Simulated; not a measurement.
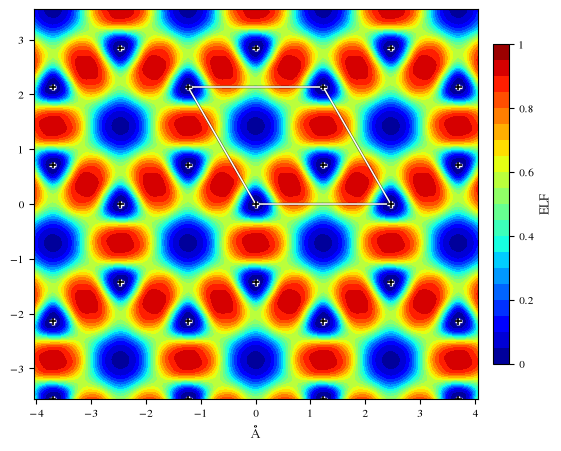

The ELF on a plane through atoms (crosses mark nuclei in the plane).

The calculation used an electronic-structure code, DFT PBE+D3(BJ), scalar-relativistic, plane waves, PAW.

Candidates:
A. NbN (slab), a = 6.20 Å, b = 6.20 Å, c = 20.38 Å, α = 90.00°, β = 90.00°, γ = 90.00°. Relaxed with some atoms held in place (force components of up to 1.2 eV/Å remain on those).
B. C, a = 2.46 Å, b = 2.46 Å, c = 6.74 Å, α = 90.00°, β = 90.00°, γ = 120.00°. Space group P6₃/mmc.

Which system is this?

Answer. Candidate B: C on the (001) plane of the conventional cell, which holds C. C–C (1.42 Å): the ELF peaks at about 0.95 between the atoms.

Cost: of two timed runs behind this, the shorter needed 42 s of wall time and the longer 53 s, on 1 to 4 threads of Arm Neoverse V2 or Intel Xeon Platinum 8223CL (Skylake/Cascade Lake). Shared hosts; development build.
